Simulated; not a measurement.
**Energy of GaP along a strain of the cell**

System: GaP (P6₃mc, 4 atoms in the cell).
Method: DFT PBEsol, scalar-relativistic, plane waves, PAW, no spin polarisation.

The 8 runs differ only in the geometry, by a strain of the cell at fixed fractional positions. Against run 5, the strain is εxx = 0.26 η, εyy = 0.26 η and εzz = η. The structure derives from a Materials Project entry.

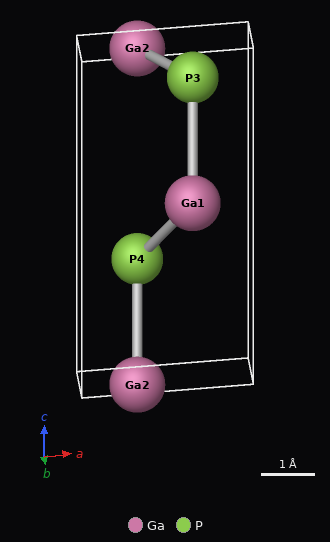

Figure 1. The structure of run 5 (ball-and-stick view of the cell of the calculation, seen at an oblique angle; atoms are numbered from 1 in the order of the input).

### Input of run 5
```yaml
crystal:
  lattice:
    - [3.8616, 0.0, 0.0]
    - [-1.9308, 3.3442436993, 0.0]
    - [0.0, 0.0, 6.5079]
  atoms:
    - { symbol: Ga, position: [0.6666666667, 0.3333333333, 0.5000601198] }
    - { symbol: Ga, position: [0.3333333333, 0.6666666667, 6.01198e-05] }
    - { symbol: P, position: [0.6666666667, 0.3333333333, 0.8739398802] }
    - { symbol: P, position: [0.3333333333, 0.6666666667, 0.3739398802] }
basis:
  ecutwfc: 420
kpoints:
  mp_grid: { grid: [9, 9, 4] }
hamiltonian:
  xc: pbesol
scf:
  occupations: { method: gaussian, width: 0.05 }
output:
  forces: true
  stress: true
  eigenvalues: true
```

Command:
```bash
dft run input.yaml --threads 1 --pin off --max-ram 2048MiB --backend cpu --events-out ev --progress --plain --runs-dir out
```

Lattice vectors (Å) and fractional positions of run 5:
```
   3.861600    0.000000    0.000000
  -1.930800    3.344244    0.000000
   0.000000    0.000000    6.507900
Ga  0.666667  0.333333  0.500060
Ga  0.333333  0.666667  0.000060
P   0.666667  0.333333  0.873940
P   0.333333  0.666667  0.373940
```

Run 4 differs from it as follows:
```diff
-    - [3.8616, 0.0, 0.0]
-    - [-1.9308, 3.3442436993, 0.0]
-    - [0.0, 0.0, 6.5079]
+    - [3.8041, 0.0, 0.0]
+    - [-1.90205, 3.2944472386, 0.0]
+    - [0.0, 0.0, 6.1288]
```

### Results, with one run withheld

```tsv
run	strain parameter η (%)	free energy per atom, from the lowest run given (meV)	pressure (GPa)	gap on the mesh (eV)
1	−14.5643	334.53	26.72	0.63
2	−11.6505	163.88	17.35	0.88
3	−8.7391	58.06	10.06	1.06
4	−5.8252	?	?	?
5	0.0000	0.00	−3.37	1.36
6	2.9113	36.83	−5.92	0.94
7	5.8252	91.12	−7.83	0.57
8	8.7366	158.26	−9.23	0.28
```

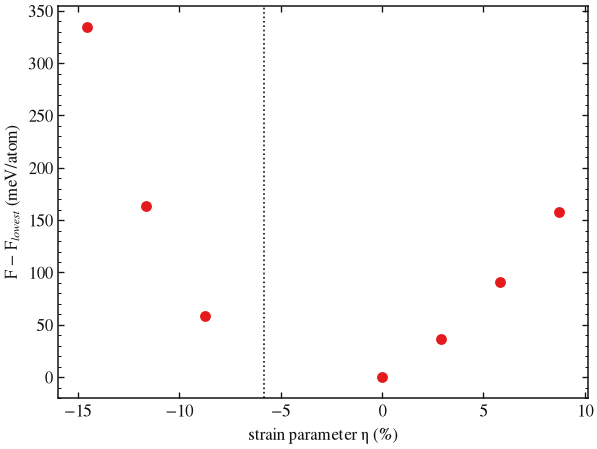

Figure 2. Free energy per atom of the runs given; the dotted line marks run 4.

Estimate the energy of run 4 from the others.

A cubic polynomial in the coordinate, fitted to the 7 runs given, misses them by at most 2.50 meV per atom. With x = η + 2.4973, it reads F = −17.796 + 1.8325 x + 1.868 x² − 0.057623 x³ (meV per atom). At run 4 it gives −1.08 meV per atom, and the run itself gives 2.57. The fit has its minimum at η = −2.9771 %. The gap on the mesh lies between 0.28 eV (run 8) and 1.36 eV (run 5); run 4 has 1.19 eV. These are gaps of this functional on this mesh, which can miss the band edges; they aren't the measured gap.

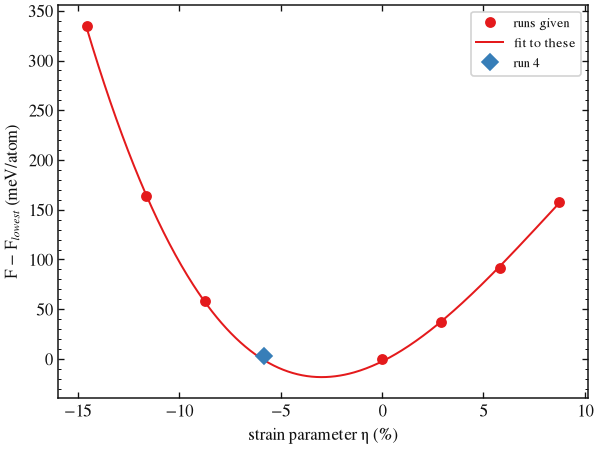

Figure 3. The fit and the withheld run.

### Output, shortened to warnings, some set-up lines, iterations and results (run 4)
```
Basis set: ecut = 420 eV, 1485 PW (Γ), exchange–correlation on 54×54×90 points (8 copies of the dense FFT grid, shifted against one another)
Symmetry: 12 space group operations
k-points: 36 of 324 (time reversal used)
Initial density: superposition of atomic densities (neutral atoms: chi_scale 0, normalization atom), corrected by the library's trained network
[...]
SCF iter   1: F=—  HF=-8968.025912 eV  |F-HF|=—  |Δ(HF+E_count)|=         —  Δρ=4.59e-3  dr2=2.35e-2  ethr=1.77e-3  ⟨swp⟩=6.3  Hψ=4043  notcnv=0
SCF iter   2: F=—  HF=-8968.016392 eV  |F-HF|=—  |Δ(HF+E_count)|=   9.52e-3  Δρ=2.12e-3  dr2=4.61e-3  ethr=6.54e-5  ⟨swp⟩=2.1  Hψ=1355  notcnv=0
SCF iter   3: F=—  HF=-8968.015256 eV  |F-HF|=—  |Δ(HF+E_count)|=   1.14e-3  Δρ=5.12e-4  dr2=2.02e-4  ethr=1.28e-5  ⟨swp⟩=3.0  Hψ=1451  notcnv=0
SCF iter   4: F=—  HF=-8968.015281 eV  |F-HF|=—  |Δ(HF+E_count)|=   2.56e-5  Δρ=3.06e-4  dr2=7.89e-5  ethr=5.62e-7  ⟨swp⟩=2.0  Hψ=1444  notcnv=0
SCF iter   5: F=—  HF=-8968.015235 eV  |F-HF|=—  |Δ(HF+E_count)|=   4.59e-5  Δρ=8.81e-5  dr2=7.91e-6  ethr=2.19e-7  ⟨swp⟩=2.0  Hψ=1449  notcnv=0
SCF iter   6: F=—  HF=-8968.015245 eV  |F-HF|=—  |Δ(HF+E_count)|=   9.36e-6  Δρ=2.63e-5  dr2=3.65e-7  ethr=2.20e-8  ⟨swp⟩=3.0  Hψ=1501  notcnv=0
SCF iter   7: F=-8968.015245 eV  HF=-8968.015245 eV  |F-HF|=1.31e-8  |Δ(HF+E_count)|=   3.84e-7  Δρ=3.55e-6  dr2=1.02e-8  ethr=2.78e-10  ⟨swp⟩=6.9  Hψ=3811  notcnv=0
SCF 1 converged in 7 iterations: F = -8968.015245 eV  dr2 = 1.02e-8
SCF converged after 7 iterations
Free energy (F): -8968.015245 eV
Harris-Foulkes:  -8968.015245 eV  (|F-HF|=1.31e-8)
Internal energy: -8968.015245 eV  (E = F + TS)
E sigma→0 (E₀):  -8968.015245 eV
Fermi energy:    8.363877 eV
--- Per-component energies (eV) ---
  E_band       = -101.053905
  E_kinetic    = 375.710180
  E_local      = -4338.706502  (includes V_loc(G=0)·N_el)
  E_nonlocal   = 920.291312
  E_hartree    = 2009.242985
  E_xc         = -261.140954
  E_vxc        = -240.340138  (∫ρ·V_xc dr)
  E_paw        = -5006.673140  (= ΣΔE_a)
  E_vpaw       = -836.494807  (= ΣTr[D̂ρ^β])
  E_aug_tail   = -0.000217  (compensation charges beyond the density's cutoff)
  E_ewald      = -2668.557057
  E_core_change = 1.818148  (= ΣΔE_core)
  E_smearing   = -0.000000  (= −TS)
  E_closure    = -0.000000  (closes the sum)
  Σ components = -8968.015245   (vs F -8968.015245, Δ=0.00e0)
--- Forces (eV/Å), atoms counted from 1 ---
  atom   1  Ga     0.00000000     0.00000000    -0.25260347
  atom   2  Ga    -0.00000000    -0.00000000    -0.25260347
  atom   3  P      0.00000000     0.00000000     0.25260508
  atom   4  P     -0.00000000    -0.00000000     0.25260508
  max |Σ_I F_I| component: 3.21e-6 eV/Å
--- Stress (GPa, compression-positive) ---
        2.590582      -0.000000       0.000000
        0.000000       2.590582      -0.000000
        0.000000      -0.000000       7.972516
  P = ⅓ Tr σ = 4.3846 GPa (43.846 kbar)
```

Run times: 8 timed runs behind this (PBEsol single point; inputs of 4 atoms) took 2.6 to 3.5 s of wall time each (median 3 s), on one thread of Intel Xeon 6975P-C (Granite Rapids). The hosts were shared, so the times are rough. The program was a development build.
